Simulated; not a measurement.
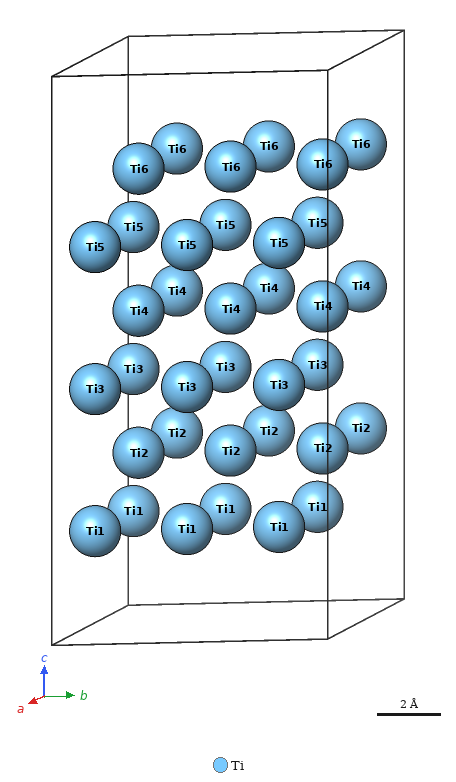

Figure 1. The input geometry of the first run (spheres-only view of the 2 × 3 repeat of the cell, with the vacuum cut short, seen slightly off an axis; atoms are numbered from 1 in the order of the input). An atom can appear more than once, as a periodic image.

# What a change does: single-point calculation on Ti

System: Ti (slab, 6 atoms in the cell).
Method of the first run: DFT PBE, scalar-relativistic, plane waves, PAW, no spin polarisation.

The structure derives from an entry of the Crystallography Open Database. Text and figures count atoms from 1; the logs count them from 0 in places.

**The input, the first run**
```yaml
crystal:
  lattice:
    - [2.9384580613, 0.0, 0.0]
    - [-1.4692290307, 2.544779329, 0.0]
    - [0.0, 0.0, 26.6265850347]
  atoms:
    - { symbol: Ti, position: [0.6666666667, 0.3333333333, 0.2816733723] }
    - { symbol: Ti, position: [0.3333333333, 0.6666666667, 0.3690040234] }
    - { symbol: Ti, position: [0.6666666667, 0.3333333333, 0.4563346745] }
    - { symbol: Ti, position: [0.3333333333, 0.6666666667, 0.5436653255] }
    - { symbol: Ti, position: [0.6666666667, 0.3333333333, 0.6309959766] }
    - { symbol: Ti, position: [0.3333333333, 0.6666666667, 0.7183266277] }
basis:
  ecutwfc: 420
kpoints:
  mp_grid: { grid: [1, 12, 1] }
hamiltonian:
  xc: pbe
scf:
  occupations: { method: gaussian, width: 0.1 }
output:
  forces: true
  stress: true
  eigenvalues: true
efield:
  axis: 3
  dipole_correction: true
  ramp_width: 0.04
```

Command:
```bash
dft run input.yaml --threads 1 --pin off --max-ram 2560MiB --backend cpu --events-out ev --progress --plain --runs-dir out
```

Hardware: 1 thread of Arm Neoverse V1, 24 GiB of memory available, shared host.

**Output, shortened to warnings, some set-up lines, iterations and results (the first run)**
```
Warning: crystal.symmetry: narrowed to the stabiliser of the k-point mesh — unitary ops 6 → 2; excluded 4 operations that carry a point of the 1×12×1 mesh (shift [0, 0, 0]) off the mesh (the run samples exactly the mesh kpoints.mp_grid names, as under crystal.symmetry.detect: false, and its converged state has the mesh's symmetry, not the crystal's; ε∞, the Born charges and the force constants of …
Basis set: ecut = 420 eV, 3833 PW (Γ), exchange–correlation on 40×40×360 points (8 copies of the dense FFT grid, shifted against one another)
Symmetry: 2 space group operations
k-points: 7 of 12 (time reversal used)
Initial density: superposition of atomic densities (neutral atoms: chi_scale 0, normalization atom), corrected by the library's trained network
[...]
SCF iter   1: F=—  HF=-14999.900318 eV  |F-HF|=—  |Δ(HF+E_count)|=         —  Δρ=4.85e-2  dr2=1.06e1  ethr=1.77e-3  p=0.000 e·Å  D=6.49e-14 V/Å  ΔV_dip=-0.00 eV  …
SCF iter   2: F=—  HF=-14999.720286 eV  |F-HF|=—  |Δ(HF+E_count)|=   1.80e-1  Δρ=2.46e-2  dr2=3.09e0  ethr=1.77e-3  p=0.000 e·Å  D=3.23e-5 V/Å  ΔV_dip=-0.00 eV  …
SCF iter   3: F=—  HF=-14999.584755 eV  |F-HF|=—  |Δ(HF+E_count)|=   1.36e-1  Δρ=1.11e-2  dr2=5.57e-1  ethr=1.77e-3  p=0.000 e·Å  D=1.79e-5 V/Å  ΔV_dip=-0.00 eV  …
SCF iter   4: F=—  HF=-14999.553242 eV  |F-HF|=—  |Δ(HF+E_count)|=   3.15e-2  Δρ=3.79e-3  dr2=1.73e-1  ethr=7.73e-4  p=0.000 e·Å  D=1.57e-5 V/Å  ΔV_dip=-0.00 eV  …
SCF iter   5: F=—  HF=-14999.552544 eV  |F-HF|=—  |Δ(HF+E_count)|=   6.98e-4  Δρ=1.45e-3  dr2=2.09e-2  ethr=2.40e-4  p=0.000 e·Å  D=1.11e-5 V/Å  ΔV_dip=-0.00 eV  …
SCF iter   6: F=—  HF=-14999.553424 eV  |F-HF|=—  |Δ(HF+E_count)|=   8.80e-4  Δρ=5.74e-4  dr2=1.29e-3  ethr=2.91e-5  p=0.000 e·Å  D=2.15e-6 V/Å  ΔV_dip=-0.00 eV  …
SCF iter   7: F=—  HF=-14999.553279 eV  |F-HF|=—  |Δ(HF+E_count)|=   1.45e-4  Δρ=1.80e-4  dr2=3.82e-4  ethr=1.79e-6  p=0.000 e·Å  D=1.53e-6 V/Å  ΔV_dip=-0.00 eV  …
SCF iter   8: F=—  HF=-14999.553304 eV  |F-HF|=—  |Δ(HF+E_count)|=   2.53e-5  Δρ=1.47e-4  dr2=2.49e-4  ethr=5.31e-7  p=0.000 e·Å  D=4.15e-6 V/Å  ΔV_dip=-0.00 eV  …
SCF iter   9: F=—  HF=-14999.553314 eV  |F-HF|=—  |Δ(HF+E_count)|=   9.84e-6  Δρ=5.50e-5  dr2=6.73e-5  ethr=3.46e-7  p=0.000 e·Å  D=3.87e-6 V/Å  ΔV_dip=-0.00 eV  …
SCF iter  10: F=—  HF=-14999.553263 eV  |F-HF|=—  |Δ(HF+E_count)|=   5.06e-5  Δρ=3.11e-5  dr2=3.43e-6  ethr=9.35e-8  p=0.000 e·Å  D=3.36e-6 V/Å  ΔV_dip=-0.00 eV  …
SCF iter  11: F=—  HF=-14999.553263 eV  |F-HF|=—  |Δ(HF+E_count)|=   1.91e-7  Δρ=6.42e-6  dr2=1.33e-7  ethr=4.76e-9  p=0.000 e·Å  D=3.03e-6 V/Å  ΔV_dip=-0.00 eV  …
SCF iter  12: F=-14999.553263 eV  HF=-14999.553263 eV  |F-HF|=4.87e-9  |Δ(HF+E_count)|=   9.88e-8  Δρ=2.08e-6  dr2=1.11e-8  ethr=1.39e-10  p=0.000 e·Å  D=1.19e-6 V/Å  …
SCF 1 converged in 12 iterations: F = -14999.553263 eV  dr2 = 1.11e-8
SCF converged after 12 iterations
Free energy (F): -14999.553263 eV
Harris-Foulkes:  -14999.553263 eV  (|F-HF|=4.87e-9)
Internal energy: -14999.477713 eV  (E = F + TS)
E sigma→0 (E₀):  -14999.515488 eV
Entropy (-TS):   -0.075550 eV (-12.592 meV/atom)
Fermi energy:    4.937821 eV
Dipole field:    D = -0.000033 V/Å  (p = -0.000037 e·Å, saw-weighted, corrected)
Work function:   Φ+ = 4.9458 eV   Φ− = 4.9449 eV
Levels:          The Fermi level and band energies are counted from a zero that moves with the ramp; work functions are not
--- Per-component energies (eV) ---
  E_band       = -1580.854886
  E_kinetic    = 1625.225986
  E_local      = -69253.956850  (includes V_loc(G=0)·N_el)
  E_nonlocal   = 48.488963
  E_hartree    = 33877.199508
  E_xc         = -583.751596
  E_vxc        = -729.871592  (∫ρ·V_xc dr)
  E_paw        = -6285.515201  (= ΣΔE_a)
  E_vpaw       = -1025.140585  (= ΣTr[D̂ρ^β])
  E_aug_tail   = 0.000695  (compensation charges beyond the density's cutoff)
  E_efield     = 0.000000  (sawtooth field / dipole correction)
  E_vefield    = 0.000000  (∫n·V_field dr)
  E_ewald      = 25572.830784
  E_smearing   = -0.075550  (= −TS)
  E_closure    = -0.000000  (closes the sum)
  Σ components = -14999.553263   (vs F -14999.553263, Δ=0.00e0)
--- Forces (eV/Å), atoms counted from 1 ---
  atom   1  Ti    -0.00000000     0.22741020    -1.21780283
  atom   2  Ti     0.00000000    -0.71011391    -0.45415480
  atom   3  Ti    -0.00000000     1.02959538    -0.11110432
  atom   4  Ti     0.00000000    -1.02959345     0.11111338
  atom   5  Ti    -0.00000000     0.71010220     0.45415435
  atom   6  Ti     0.00000000    -0.22740006     1.21779296
  max |Σ_I F_I| component: 1.27e-6 eV/Å
--- Stress (GPa, compression-positive) ---
      -16.612633      -0.000000       0.000000
       -0.000000      12.932295      -0.067879
        0.000000      -0.067879      14.150500
  P = ⅓ Tr σ = 3.4901 GPa (34.901 kbar)
```

For the second run the input was changed thus:
```diff
-  mp_grid: { grid: [1, 12, 1] }
+  mp_grid: { grid: [6, 6, 1] }
```

How does the second run compare with the first run?

The free energy of the second run is 587.6 meV per atom higher, which measures how much it depends on this numerical setting. The largest force goes from 1.239 to 0.532 eV/Å. The work function goes from 4.95 to 4.49 eV. The SCF takes 9 iterations against 12.

**Output, shortened to warnings, some set-up lines, iterations and results (the second run)**
```
Basis set: ecut = 420 eV, 3833 PW (Γ), exchange–correlation on 40×40×360 points (8 copies of the dense FFT grid, shifted against one another)
Symmetry: 6 space group operations
k-points: 7 of 36 (time reversal used)
Initial density: superposition of atomic densities (neutral atoms: chi_scale 0, normalization atom), corrected by the library's trained network
[...]
SCF iter   1: F=—  HF=-14996.074027 eV  |F-HF|=—  |Δ(HF+E_count)|=         —  Δρ=1.16e-2  dr2=4.62e0  ethr=1.77e-3  p=0.000 e·Å  D=6.49e-14 V/Å  ΔV_dip=-0.00 eV  …
SCF iter   2: F=—  HF=-14996.030185 eV  |F-HF|=—  |Δ(HF+E_count)|=   4.38e-2  Δρ=4.07e-3  dr2=1.14e-1  ethr=1.77e-3  p=0.000 e·Å  D=5.91e-5 V/Å  ΔV_dip=-0.00 eV  …
SCF iter   3: F=—  HF=-14996.027781 eV  |F-HF|=—  |Δ(HF+E_count)|=   2.40e-3  Δρ=1.16e-3  dr2=8.83e-3  ethr=1.58e-4  p=0.000 e·Å  D=4.39e-5 V/Å  ΔV_dip=-0.00 eV  …
SCF iter   4: F=—  HF=-14996.027370 eV  |F-HF|=—  |Δ(HF+E_count)|=   4.11e-4  Δρ=2.85e-4  dr2=2.76e-4  ethr=1.23e-5  p=0.000 e·Å  D=3.24e-5 V/Å  ΔV_dip=-0.00 eV  …
SCF iter   5: F=—  HF=-14996.027444 eV  |F-HF|=—  |Δ(HF+E_count)|=   7.35e-5  Δρ=1.47e-4  dr2=5.45e-5  ethr=3.83e-7  p=0.000 e·Å  D=1.66e-5 V/Å  ΔV_dip=-0.00 eV  …
SCF iter   6: F=—  HF=-14996.027438 eV  |F-HF|=—  |Δ(HF+E_count)|=   5.85e-6  Δρ=7.72e-5  dr2=3.55e-5  ethr=7.57e-8  p=0.000 e·Å  D=7.08e-6 V/Å  ΔV_dip=-0.00 eV  …
SCF iter   7: F=—  HF=-14996.027445 eV  |F-HF|=—  |Δ(HF+E_count)|=   7.23e-6  Δρ=3.10e-5  dr2=2.50e-6  ethr=4.93e-8  p=0.000 e·Å  D=3.01e-6 V/Å  ΔV_dip=-0.00 eV  …
SCF iter   8: F=—  HF=-14996.027446 eV  |F-HF|=—  |Δ(HF+E_count)|=   8.74e-7  Δρ=1.20e-5  dr2=7.05e-7  ethr=3.48e-9  p=0.000 e·Å  D=1.20e-6 V/Å  ΔV_dip=-0.00 eV  …
SCF iter   9: F=-14996.027447 eV  HF=-14996.027446 eV  |F-HF|=2.10e-8  |Δ(HF+E_count)|=   2.93e-7  Δρ=4.54e-6  dr2=5.95e-8  ethr=1.39e-10  p=0.000 e·Å  D=5.34e-7 V/Å  …
SCF 1 converged in 9 iterations: F = -14996.027447 eV  dr2 = 5.95e-8
SCF converged after 9 iterations
Free energy (F): -14996.027447 eV
Harris-Foulkes:  -14996.027446 eV  (|F-HF|=2.10e-8)
Internal energy: -14995.962921 eV  (E = F + TS)
E sigma→0 (E₀):  -14995.995184 eV
Entropy (-TS):   -0.064525 eV (-10.754 meV/atom)
Fermi energy:    5.004672 eV
Dipole field:    D = 0.000011 V/Å  (p = 0.000012 e·Å, saw-weighted, corrected)
Work function:   Φ+ = 4.4913 eV   Φ− = 4.4917 eV
Levels:          The Fermi level and band energies are counted from a zero that moves with the ramp; work functions are not
--- Per-component energies (eV) ---
  E_band       = -1547.610352
  E_kinetic    = 1630.102024
  E_local      = -69288.533792  (includes V_loc(G=0)·N_el)
  E_nonlocal   = 50.281664
  E_hartree    = 33906.985774
  E_xc         = -581.822907
  E_vxc        = -727.573158  (∫ρ·V_xc dr)
  E_paw        = -6285.807166  (= ΣΔE_a)
  E_vpaw       = -1025.801458  (= ΣTr[D̂ρ^β])
  E_aug_tail   = 0.000698  (compensation charges beyond the density's cutoff)
  E_efield     = 0.000000  (sawtooth field / dipole correction)
  E_vefield    = 0.000000  (∫n·V_field dr)
  E_ewald      = 25572.830784
  E_smearing   = -0.064525  (= −TS)
  E_closure    = -0.000000  (closes the sum)
  Σ components = -14996.027447   (vs F -14996.027447, Δ=0.00e0)
--- Forces (eV/Å), atoms counted from 1 ---
  atom   1  Ti     0.00000000    -0.00000000     0.43730427
  atom   2  Ti    -0.00000000     0.00000000    -0.53200710
  atom   3  Ti     0.00000000    -0.00000000     0.05671729
  atom   4  Ti     0.00000000     0.00000000    -0.05671762
  atom   5  Ti     0.00000000    -0.00000000     0.53200598
  atom   6  Ti    -0.00000000     0.00000000    -0.43730751
  max |Σ_I F_I| component: 4.68e-6 eV/Å
--- Stress (GPa, compression-positive) ---
       -1.432411      -0.000000      -0.000000
       -0.000000      -1.432411       0.000000
        0.000000       0.000000      -1.210907
  P = ⅓ Tr σ = -1.3586 GPa (-13.586 kbar)
```

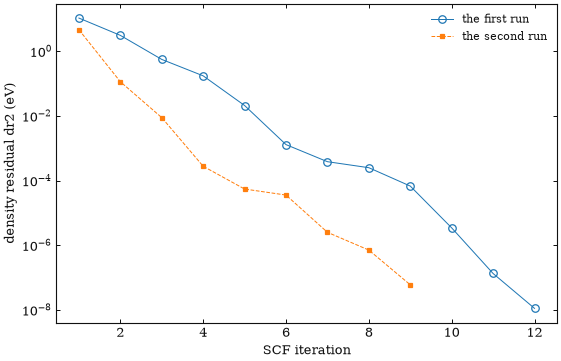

Figure 2. Convergence of the two runs: density residual dr2 against the SCF iteration. The first run takes 12 iterations in all, and the second run takes 9.

**The two runs side by side**

| quantity | the first run | the second run |
| --- | --- | --- |
| outcome | converged | converged |
| free energy per atom (eV) | −2499.9255 | −2499.3379 |
| energy per atom, smearing taken to zero (eV) | −2499.9192 | −2499.3325 |
| gap on the mesh (eV) | 0.00 | 0.00 |
| work function (eV) | 4.95 | 4.49 |
| largest force (eV/Å) | 1.239 | 0.532 |
| SCF iterations | 12 | 9 |
| irreducible k-points | 7 | 7 |
| plane waves at Γ | 3833 | 3833 |
| wall time (shared host) | 8.4 s | 5.9 s |

For the first run: Warnings: the k-point mesh lowers the symmetry that the run can use. The k-point mesh may be coarse for a cell of this size, so the results may not be converged.
